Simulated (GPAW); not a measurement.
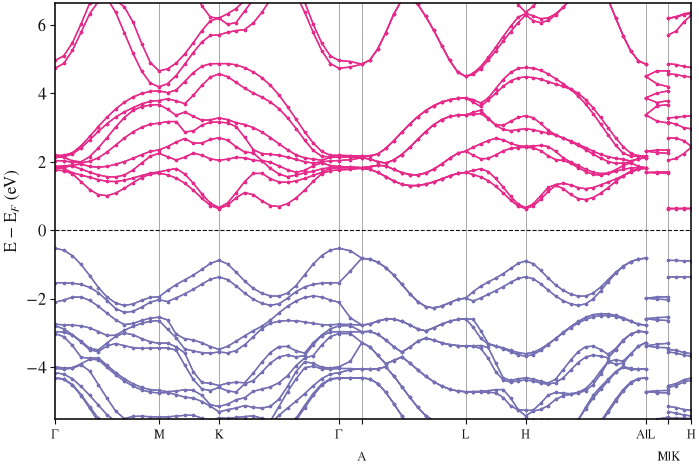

Describe the figure.

Band structure of WS2, space group P6_3/mmc, 6 atoms in the cell (a = 3.180 Å, c = 12.500 Å (hexagonal axes)). Computed with GPAW 26.7.0: mBEEF, GPAW PAW data sets (gpaw-data 1.2.1), spin-orbit coupling, no magnetisation, 6×6×2 k mesh, 600 eV cutoff, Fermi-Dirac smearing of 0.05 eV. Energies are counted from the Fermi level.

The material is gapped. The gap along this path is 1.16 eV and indirect, from the valence-band top at Γ to the conduction-band bottom at K; the smallest direct gap is 1.51 eV, at K. The top valence band spans 1.7 eV and the lowest conduction band 1.2 eV. The direct gaps are 3.61 eV at M, 1.51 eV at K and 2.63 eV at A.

The k mesh is coarse. Spin-orbit coupling was added after a scalar SCF, so levels and gaps hold it while energy, forces, pressure and moments don't. This program's spin-orbit splittings come out too wide for heavy elements. The PAW data sets were made with another functional.

A run of the mBEEF band structure behind this (6 atoms in its input) took 8.9 min of wall time on one thread of Arm Neoverse V2. The host was shared with other jobs.
